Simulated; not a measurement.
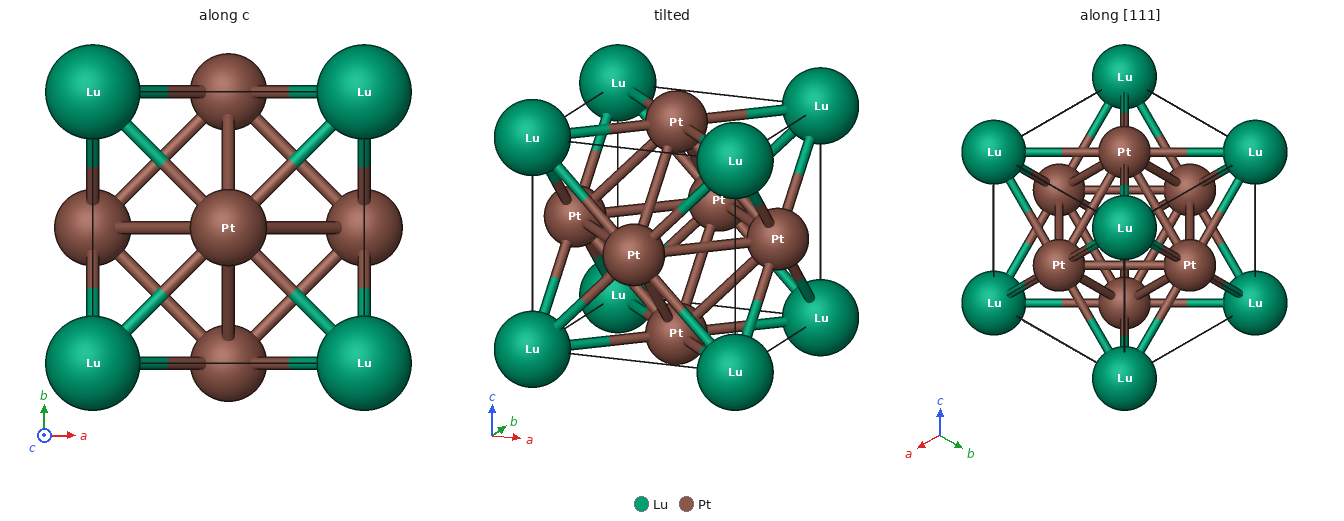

This ball-and-stick model is shown along the c axis, slightly off an axis and along [111]. The lines enclose the conventional unit cell; boundary atoms appear with their images.

Cell parameters: a = 4.01 Å, b = 4.01 Å, c = 4.01 Å, α = 90.00°, β = 90.00°, γ = 90.00°.

The composition is LuPt3.

Q: Name the space group.

A: Pm-3m (No. 221), with Lu on 1a and Pt on 3c.

Q: Name the structure type.

A: Cu₃Au (L1₂) type.

Q: What kind of network do the bonds form?

A: The bonds build a three-dimensional framework.

The structure comes from a structure as deposited in the Crystallography Open Database. The cell was then strained or its atoms displaced on purpose. It was run through an electronic-structure code as a DFT input.

Run time: the run behind this (4 atoms in its input) took 2.3 min of wall time on one thread of Arm Neoverse V2, with a peak memory of 0.75 GiB. The host was shared with other jobs. The program was a development build.
